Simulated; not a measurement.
```
Zr O
1.0
     4.62000    0.00000    0.00000
     0.00000    4.62000    0.00000
     0.00000    0.00000    4.62000
Zr O
4 4
Direct
  0.00000 0.00000 0.00000
  0.50000 0.50000 0.00000
  0.50000 0.00000 0.50000
  0.00000 0.50000 0.50000
  0.50000 0.00000 0.00000
  0.00000 0.50000 0.00000
  0.00000 0.00000 0.50000
  0.50000 0.50000 0.50000
```

Space group Fm-3m.

Level of theory: DFT, PBE, PAW with the program's default frozen-core files, scalar-relativistic.

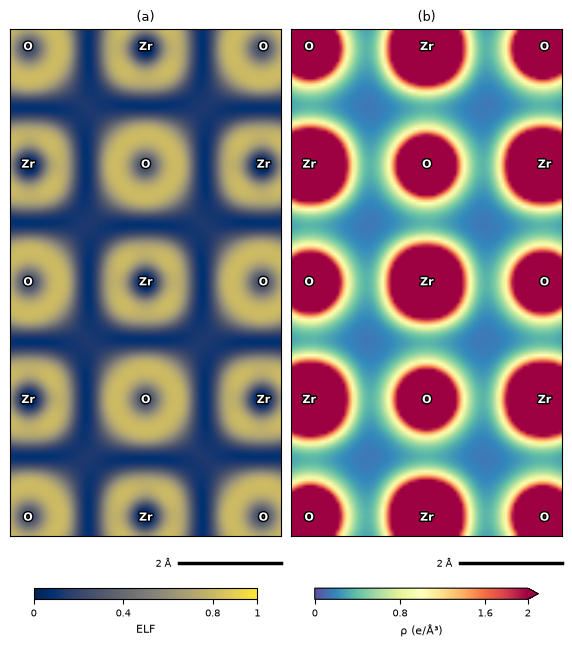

ZrO. (a) ELF; (b) valence charge density (pseudo) on the (001) plane of the conventional cell.

Core electrons are frozen (PAW), and the valence fields are smoothed inside the atomic spheres.

Question: Describe what can be read from this map.

Answer: Atoms in the plane: Zr and O.
Zr–O (2.31 Å): ρ is about 0.37 e/Å³ halfway; the ELF peaks at about 0.80 in the valence shell of O, 0.6 Å from its nucleus, and drops to about 0.10 between the two atoms (no localised pair shows between them).
Between the atoms the lowest density in this plane is 0.15 e/Å³.
The features right at Zr lie inside the PAW spheres, where the map follows smoothed inner orbitals and isn't to be read closely.

Question: Does the calculation make it a metal, or give it a gap?

Answer: It has no gap at the Fermi level in this calculation.

Time and hardware: the run behind this (2 atoms in its input) needed 1.6 s (wall time) on one thread (processor not recorded). Command: `dft run input.yaml --threads 1 --pin off --max-ram 2048MiB --backend cpu --events-out ev --progress --plain --runs-dir out`. The program was a development build.
